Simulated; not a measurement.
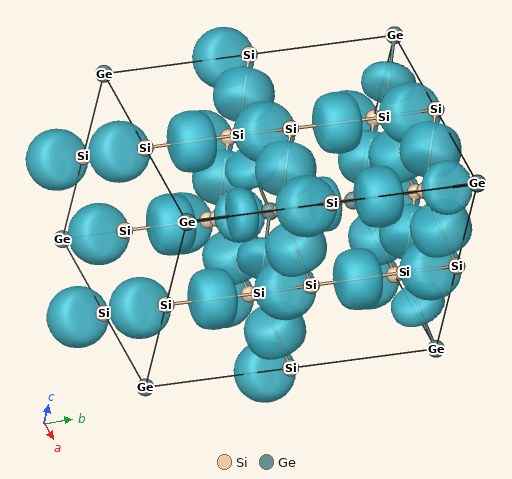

The picture shows: Si$_{7}$Ge. Isosurface of the electron localisation function at 0.75 (cyan), seen at an oblique angle. Core shells and regions of very low density are left out. Sticks mark near contacts.

Space group P-43m; a cell that goes back to a database of computed crystals (as listed there, or changed since), not necessarily the ambient phase.

Theory: DFT PBEsol, scalar-relativistic, plane waves, PAW.

Core electrons are frozen (PAW), and the valence fields are smoothed inside the atomic spheres.

Q: Where are the electrons localised?

A: The surface consists of eight regions between bonded Ge–Si atoms (shared pairs) and 24 regions between bonded Si–Si atoms (shared pairs), counted in one cell of 16 atoms. Regions shared between cells count once. Profiles from the grid: Si–Si (2.36 Å): the ELF peaks at about 0.95 between the atoms, as expected for localised, covalent bonding. Si–Ge (2.39 Å): the ELF peaks at about 0.90 between the atoms; a covalent bond.

The PBEsol cell relaxation behind this (16 atoms in its input) took 9.5 min (wall time) on 2 threads of Intel Xeon Platinum 8259CL (Skylake/Cascade Lake), with a peak memory of 1.7 GiB. The host was shared, and the program was a development build.
